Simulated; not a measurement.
System: AgI, space group P6_3mc (No. 186).

Structure:
```cif
data_structure
_symmetry_space_group_name_H-M 'P 1'
_symmetry_Int_Tables_number 1
_cell_length_a 4.5800
_cell_length_b 4.5800
_cell_length_c 7.5100
_cell_angle_alpha 90.000
_cell_angle_beta 90.000
_cell_angle_gamma 120.000
_cell_volume 136.43
loop_
_atom_site_label
_atom_site_type_symbol
_atom_site_fract_x
_atom_site_fract_y
_atom_site_fract_z
_atom_site_occupancy
Ag1 Ag 0.33333 0.66667 0.00000 1
Ag2 Ag 0.66667 0.33333 0.50000 1
I1 I 0.33333 0.66667 0.37500 1
I2 I 0.66667 0.33333 0.87500 1
```

Computed with an electronic-structure code: periodic Kohn-Sham DFT of a crystal at fixed atoms, scaled to the stated factor times the given cell; pressure positive in compression. Level: PBE.

```csv
setting,value
method,all-electron PAW
relativity,scalar
k mesh,8×8×4
occupations,Fermi–Dirac
smearing width,0.01 eV
nucleus,Gaussian
```

V(given) is 34.11 Å³/atom.

Predict the pressure and largest field gradient Vzz against V/V(given). The V/V(given) takes the values 0.94, 0.98, 1.01, 1.04.

The pressure falls from 4.648 GPa at V/V(given) 0.94 to 0.738 GPa at 1.04. The largest field gradient Vzz falls from 0.464 1e21 V/m² at V/V(given) 0.94 to 0.356 1e21 V/m² at 1.04.

| V/V(given) | pressure (GPa) | largest field gradient Vzz (1e21 V/m²) |
| --- | --- | --- |
| 0.94 | 4.648 | 0.464 |
| 0.98 | 2.801 | 0.418 |
| 1.01 | 1.678 | 0.386 |
| 1.04 | 0.738 | 0.356 |

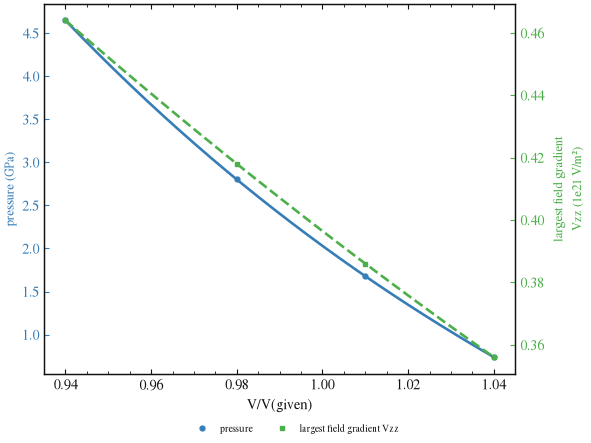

Keep in mind: field gradient without spin-orbit coupling on heavy atoms; no spin-orbit coupling on heavy atoms; the volumes run don't bracket the minimum of the energy, so any equilibrium value is extrapolated; the atomic fractions, and in a volume scan the shape, are frozen while scaling, which makes layered, chain and framework solids too stiff.

Time and hardware: 4 timed runs behind this (inputs of 4 atoms) took 23 to 24 s of wall time each, on one thread of Arm Neoverse V1. Launch command: `dft run input.yaml --threads 1 --pin off --max-ram 4096MiB --backend cpu --events-out ev --progress --plain --runs-dir out`. The hosts were shared, so the times are rough. The program was a development build.
